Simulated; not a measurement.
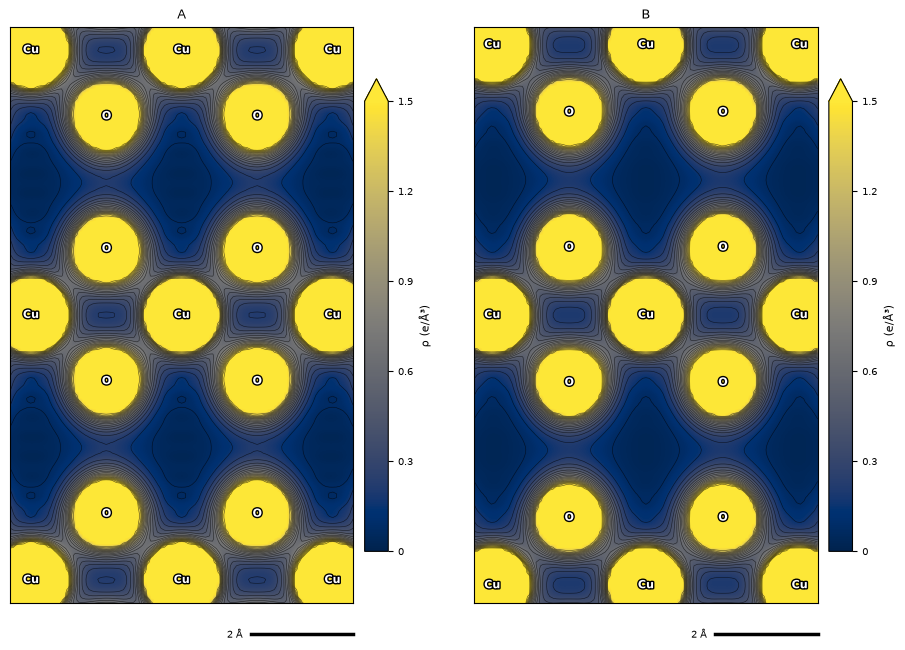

CuO. The valence electron density of two cells that differ in size, on the (100) plane of each (indices in the axes of the calculation cell), at one length scale and on one colour scale: B has 11.7 Å³ an atom and A 11.1.

Level of theory: Kohn-Sham DFT of a periodic cell, PBE, built-in PAW.

Core electrons are frozen (PAW), and the valence fields are smoothed inside the atomic spheres.

What does the compression do to the bonding and the properties?

From the larger cell to the smaller, the shortest Cu–O contact goes from 1.99 to 1.95 Å, and the density at its midpoint from 0.59 to 0.64 e/Å³; the pressure goes from −7 to 1.2 GPa.

Run times: of two timed runs behind this (PBE single point), the shorter needed 0.86 s of wall time and the longer 3 s, on 2 threads of Arm Neoverse V2. Shared hosts; development build.
